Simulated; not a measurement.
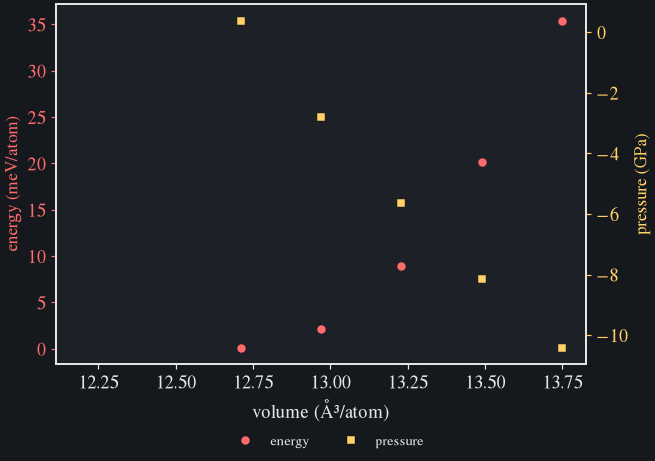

Plotted: energy and pressure against volume for CdO, space group Fm-3m (No. 225).

Starting cell:
```xyz
2
Lattice="0.0000 2.3495 2.3495 2.3495 0.0000 2.3495 2.3495 2.3495 0.0000" Properties=species:S:1:pos:R:3 pbc="T T T"
Cd    0.0000    0.0000    0.0000
O     2.3495    2.3495    2.3495
```

Method: plane-wave DFT, no spin polarisation; energies at scaled volumes of the given cell, shape and fractions fixed, counted from the fit's minimum, third-order Birch-Murnaghan fit. Level: LC-wPBE.

```
       setting        value
        k mesh        5×5×5
   occupations  Fermi–Dirac
smearing width      0.05 eV
    potentials   built-in PAW
   wave cutoff       420 eV
density cutoff      1680 eV
```

The points at volume 12.19 Å³/atom and 12.45 Å³/atom are left out of the plot. What values does the calculation give there?

```tsv
volume (Å³/atom)	energy (meV/atom)	pressure (GPa)
12.19	13.10	7.92
12.45	3.33	3.93
```

Caveats: coarse k mesh.

Time and hardware: the LC-wPBE equation of state behind this (2 atoms in its input) needed 93 s (wall time) on 2 threads of Intel Xeon Platinum 8488C (Sapphire Rapids). The host was shared with other jobs. The program was a development build.
